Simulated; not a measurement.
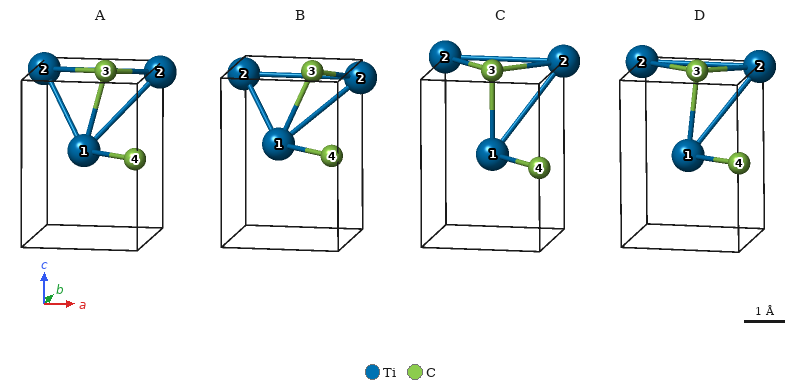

4 geometries from one relaxation of a crystal of TiC (set up in P1), in shuffled order. The picture is a ball-and-stick view of the cell of the calculation, seen slightly off an axis.

Case: all atoms moved at random, sigma 0.25 Å for each component, cell strained at random, sigma 0.01; relaxed back.

Computed with DFT PBEsol, scalar-relativistic, plane waves, PAW. (plane-wave cutoff 420 eV; k-point mesh 12 × 12 × 8; occupations gaussian; smearing width 0.15 eV; no spin polarisation; cell and atoms relaxed; force threshold 0.01 eV/Å; at most 80 steps)

Question: Put them in the order of the run, from the start to the converged end.

Answer: B, A, D, C. They are steps 0, 1, 2, 8, at +2007 meV per atom, +800 meV per atom, +186 meV per atom relative to the last. The largest move relative to the cell is that of C3, 0.53 Å roughly along −a. By element the largest moves are C 0.53 Å, Ti 0.46 Å. The volume changes by −1.0 %, with a 2.998 → 3.036 Å (+1.3 %), b 3.072 → 3.036 Å (−1.2 %), c 4.339 → 4.293 Å (−1.1 %), α 90.7° → 90.0°, β 89.7° → 90.0°, γ 90.4° → 90.0°. Near-neighbour distances that change, for instance: Ti2–C4 2.857 → 2.146 Å, Ti1–Ti2 3.734 → 3.036 Å, Ti1–Ti2 (another image) 2.371 → 3.036 Å, Ti1–Ti2 (another image) 3.659 → 3.036 Å. New bonds form, among them: Ti1–C3 (2.61 → 2.15 Å), Ti2–C3 (2.71 → 2.15 Å), Ti2–C4 (2.86 → 2.15 Å). Among the angles between lasting bonds that change: Ti2–C3–Ti2 111.0° → 90.0°, Ti1–C4–Ti2 75.3° → 90.0°, Ti1–C4–Ti2 103.7° → 90.0°. The space group (tolerance 0.01 Å) goes from P1 (No. 1) to Fm-3m (No. 225). After 6 accepted moves (8 points after the start) the energy has fallen by 2007 meV per atom. The largest force component goes from 17 to under 0.0001 eV/Å. Pressure: 68.03 GPa at the start and 0.00 GPa at the end. The SCF was repeated twice at an unchanged geometry on a basis and grid sized afresh for the cell, which shifted the energy by 0.1 meV per atom at most. Cost: 63 s on 2 threads of AMD EPYC 9R45 96-Core Processor (Zen 5) (shared host), peak memory 0.85 GiB.
